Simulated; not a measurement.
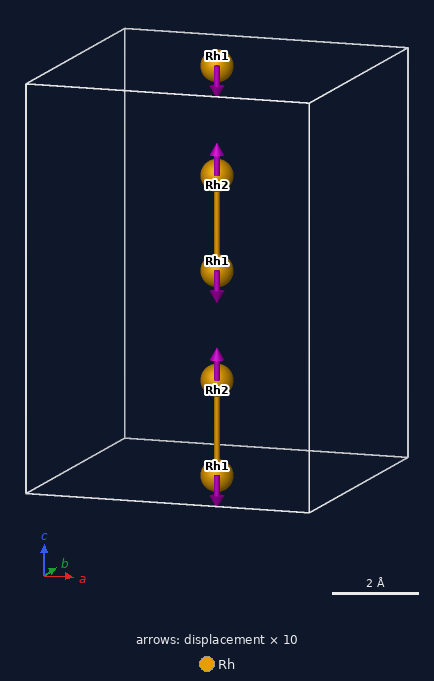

This is a relaxation of a wire of composition Rh. The starting structure is drawn; purple arrows show the displacements (the part carried along by the change of the cell is left out), 10 times their true length.

Style: ball-and-stick. Shown: the 2 repeat of the cell, with the vacuum cut short, slightly off an axis.

Case: dimerised chain of atoms.

All numbers below come from DFT PBE, scalar-relativistic, plane waves, PAW. (plane-wave cutoff 420 eV; k-point mesh 1 × 1 × 13; occupations gaussian; smearing width 0.05 eV; collinear spin; cell relaxed at fixed a, b, alpha, beta, gamma; force threshold 0.01 eV/Å; at most 45 steps)

Q: Describe the change and its energy.

A: The energy falls by 0.505 eV per cell of the calculation in 3 accepted moves (4 points after the start). Largest force component: 1.1 eV/Å at the start, 0.0011 eV/Å at the end. The SCF was repeated once at an unchanged geometry on a basis and grid sized afresh for the cell, which shifted the energy by 4.0 meV per cell of the calculation at most. The largest moves relative to the structure's centre, 0.078 Å, are those of Rh1 and Rh2. Along the periodic axis the drawn cell goes c 9.750 → 8.968 Å (−8.0 %). Some distances before and after: Rh1–Rh2 2.608 → 2.242 Å, Rh1–Rh2 (another image) 2.267 → 2.242 Å.

Limits of the set-up: the k-point mesh may be coarse for a cell with partly filled bands.

Time and hardware: the PBE cell relaxation behind this (2 atoms in its input) took 44 s of wall time on 2 threads of AMD EPYC 7R13 (Zen 3), with a peak memory of 0.67 GiB. Command: `dft run input.yaml --threads 2 --pin off --max-ram 5120MiB --backend cpu --events-out ev --progress --plain --runs-dir out`. The host was shared, and the program was a development build.
